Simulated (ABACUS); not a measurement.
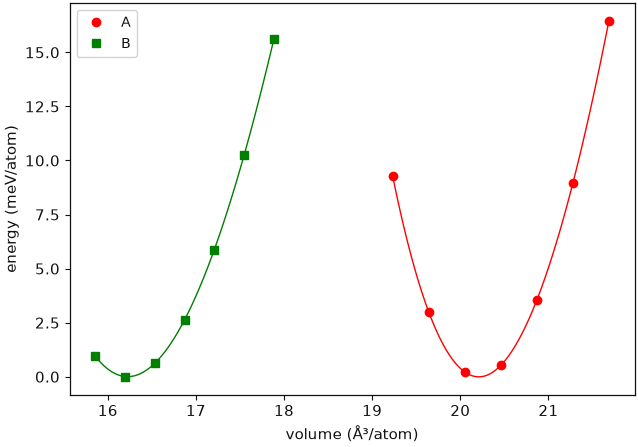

The figure compares two calculations of the energy against volume, each curve from its own zero. The first is for AgCl, space group Fm-3m (No. 225).

The cell holds 2 atoms.

Computed with ABACUS 3.10.1: DFT in plane waves or numerical atomic orbitals with pseudopotentials, no spin polarisation; energies at scaled volumes of the given cell, shape and fractions fixed, counted from the fit's minimum, third-order Birch-Murnaghan fit. Level: PBEsol.

- k mesh: 8×8×8
- occupations: Fermi–Dirac
- smearing width: 0.05 eV
- potentials: PseudoDojo NC SR 0.4.1 PBEsol standard
- wave cutoff: 1116 eV
- density cutoff: 4463 eV
- program settings: basis pw

In the second, Ag is replaced by Li on all its sites, which gives LiCl in the same structure. The second calculation uses wave cutoff 1006.821 eV and k mesh 9×9×9.

Which of A and B is the second calculation, and what did the change do?

B. The equilibrium volume falls from 20.21 to 16.23 Å³/atom (−20 %) and the bulk modulus falls from 56.7 to 35.1 GPa (−38 %).

V0 and the bulk modulus come from third-order Birch–Murnaghan fits.

Timing: 16 timed runs behind this (PBEsol equation of state; inputs of 2 atoms) needed 2.9 to 58 s of wall time each (median 7.7 s), on 4 MPI ranks of Intel Xeon 6975P-C (Granite Rapids) or Intel Xeon Platinum 8488C (Sapphire Rapids). Launch command: `OMP_NUM_THREADS=1 mpirun -np 4 abacus > log`. The hosts were shared with other jobs, which can slow a run.
